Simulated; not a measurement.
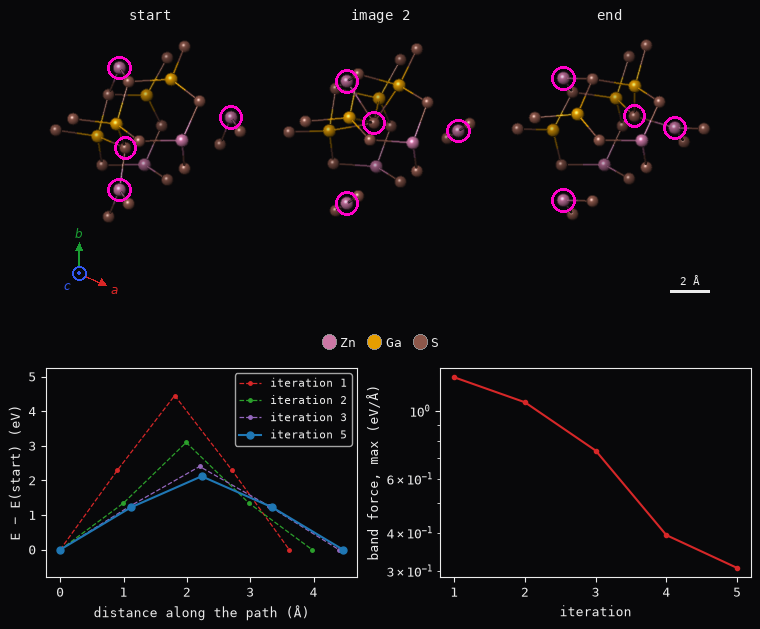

NEB run on a defect cell of composition Zn$_{3}$Ga$_{6}$S$_{11}$ (cell charge +2) with an S vacancy (20 atoms in the cell). Images are numbered from 0 (start) to 4 (end). The plot follows the band through its iterations. Style: ball-and-stick. Shown: the atoms within 5.2 Å of the middle of the path, along the c axis. The atoms that move most are ringed. Bonds to atoms that aren't drawn are left out.

Level of theory: DFT PBEsol, scalar-relativistic, plane waves, PAW. Settings: plane-wave cutoff 420 eV; k-point mesh 4 × 4 × 4; Gaussian smearing 0.05 eV; 3 movable images; climbing image; force threshold 0.05 eV/Å; iteration limit 60.

### Judge this run.

The result isn't final. The run hit its time limit after 5 iterations, unconverged. The largest component of the band force went from 1.3 to 0.31 eV/Å. The barrier read from it is provisional: over the last two iterations the highest image moved from 2.41 eV to 2.12 eV. The first iteration put the highest image at 4.46 eV. The barrier is about 2.12 eV in both directions, with image 2 at the top; the ends have the same energy.

Limits of the set-up: the periodic images lie only 6.5 Å apart, so the values are limited by the cell's size; the cell is charged, on a uniform background, and energies carry no finite-size correction.

Cost: 26 min on 4 threads of Arm Neoverse V1 (shared host), peak memory 4.7 GiB.
